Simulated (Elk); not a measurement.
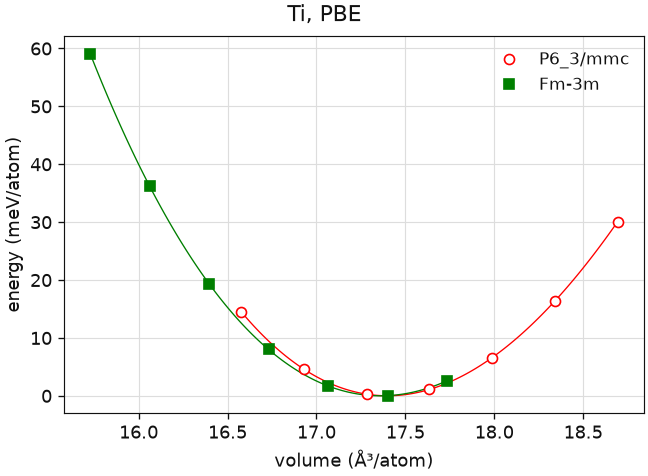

The plot gives the computed energy against volume, with one curve for each structure, for Ti. Each energy curve has its own zero, so the curves don't rank the structures.

Method: all-electron LAPW DFT, no spin polarisation; energies at scaled volumes of the given cell, shape and fractions fixed, counted from the fit's minimum, third-order Birch-Murnaghan fit (Elk 11.2.3 (patched build)). Level: PBE.

- occupations: Fermi–Dirac
- smearing width: 0.05 eV
- potentials: APW+lo converged

Settings that differ: P6_3/mmc: k mesh 10×10×6; Fm-3m: k mesh 11×11×11.

Give the values behind the plot as a table.

P6_3/mmc:
```tsv
volume (Å³/atom)	energy (meV/atom)
16.58	14.51
16.93	4.59
17.28	0.27
17.64	1.09
17.99	6.59
18.34	16.36
18.69	30.04
```

Fm-3m:
```tsv
volume (Å³/atom)	energy (meV/atom)
15.73	59.10
16.06	36.19
16.40	19.34
16.73	7.99
17.07	1.70
17.40	0.03
17.73	2.60
```

Limits of the calculation: the atomic fractions, and in a volume scan the shape, are frozen while scaling, which makes layered, chain and framework solids too stiff.

Time and hardware: of two timed runs behind this (PBE single point), the shorter took 54 s of wall time and the longer 2.7 min, on 4 threads of Intel Xeon Platinum 8488C (Sapphire Rapids). Launch command: `OMP_NUM_THREADS=4 elk`. The hosts were shared, so the times are rough.
